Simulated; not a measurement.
The compound is Rb2HfF6 (space group P-3m1, No. 164), taken as the end point of a relaxation with DFT, PAW plane waves, r2scan.

```cif
data_structure
_symmetry_space_group_name_H-M 'P-3m1'
_symmetry_Int_Tables_number 164
_cell_length_a 6.1033
_cell_length_b 6.1033
_cell_length_c 4.7773
_cell_angle_alpha 90.000
_cell_angle_beta 90.000
_cell_angle_gamma 120.000
_cell_volume 154.11
loop_
_atom_site_label
_atom_site_type_symbol
_atom_site_symmetry_multiplicity
_atom_site_Wyckoff_symbol
_atom_site_fract_x
_atom_site_fract_y
_atom_site_fract_z
_atom_site_occupancy
Hf1 Hf 1 a 0.00000 0.00000 0.00000 1
F1 F 6 i 0.15842 0.84158 0.23022 1
Rb1 Rb 2 d 0.33333 0.66667 0.69573 1
```

Describe how the polyhedra about Hf are linked (bonds: F–Hf below 2.3 Å).

Hf: HfF6 octahedron. The octahedra are isolated from each other. Their corner atoms also have Rb as close neighbours (those links are not drawn).

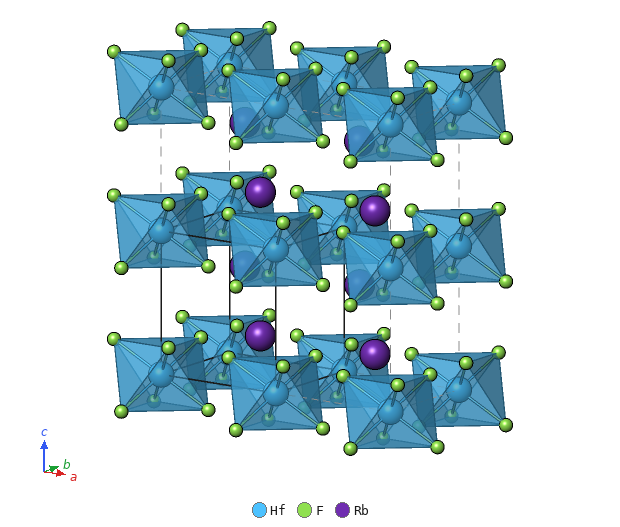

Polyhedra are drawn about Hf (bonds: F–Hf below 2.3 Å); other atoms are plain spheres.

The run behind this (9 atoms in its input) took 91 s of wall time on 2 threads of Arm Neoverse V1. Command: `dft run input.yaml --threads 2 --pin off --max-ram 3584MiB --backend cpu --events-out ev --progress --plain --runs-dir out`. The host was shared with other jobs. The program was a development build.
